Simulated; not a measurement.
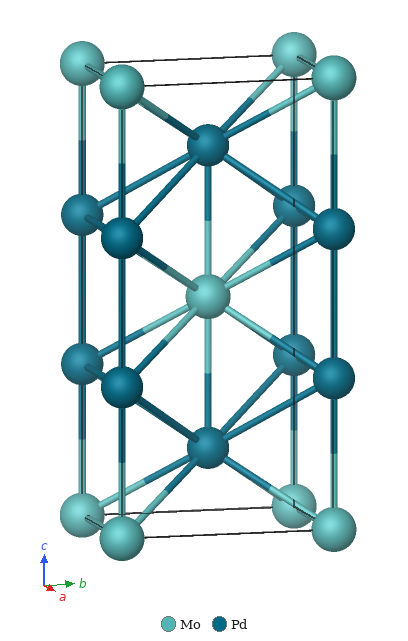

The crystal in a ball-and-stick representation, seen slightly off an axis. The wireframe shows the conventional unit cell.

Q: Read off the composition.

A: MoPd$_{2}$. The cell holds 2 Mo, 4 Pd, counting shared atoms by their share.

Q: To which lattice type does it belong?

A: Body-centred orthorhombic.

Q: Determine the space group.

A: Immm (No. 71), with Mo on 2a and Pd on 4i.

Q: What extended units do the bonds make?

A: The bonds build a three-dimensional framework.

It derives from a structure listed in the Materials Project. It was relaxed with DFT PBE, scalar-relativistic, plane waves, PAW.

Cost: the PBE cell relaxation behind this (3 atoms in its input) needed 5.8 min on one thread of Arm Neoverse V1, with a peak memory of 1.3 GiB. The host was shared, so the time is rough. The program was a development build.
